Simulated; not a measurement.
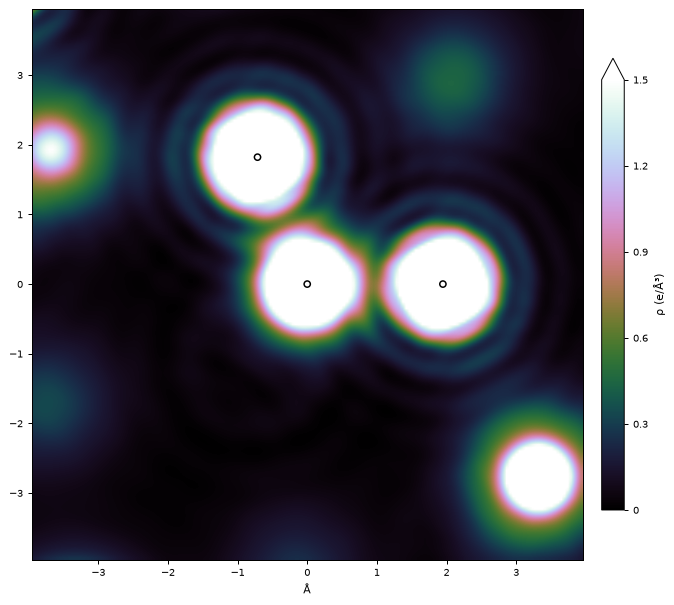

A point defect in GeSb2Te4, in a 56-site supercell (relaxed): valence pseudo-density, on a plane through the defect site (centre) and two of its neighbours; periodic copies of the defect may show near the edges. Circles mark nuclei.

Host space group R3m; k mesh 2×1×1, Gaussian smearing of 0.05 eV; spin-polarised. The host cell comes from a database of computed structures, not from a measurement. Periodic copies of the defect are only 8.6 Å apart, so its states may overlap. The defect started at one place with small seeded moments; other sites and spin states weren't tried.

The calculation used DFT PBE, scalar-relativistic, plane waves, PAW.

Question: Which defect is it: interstitial H, N on a tellurium site or a tellurium vacancy?

Answer: N on a tellurium site: the site holds an atom whose density differs from that of its host twins. Counted by group (filled d shells left out), the cell holds 1 valence electron fewer than the perfect one, and no moment. The electron count is odd, yet no moment remains: both spins share partly filled bands (by smearing, or filled at some k-points only), which isn't shown to be the ground state.

Run times: 3.4 min (neutral defect) and 56 s (perfect supercell), on 8 threads of Arm Neoverse V1, with other jobs on the host.
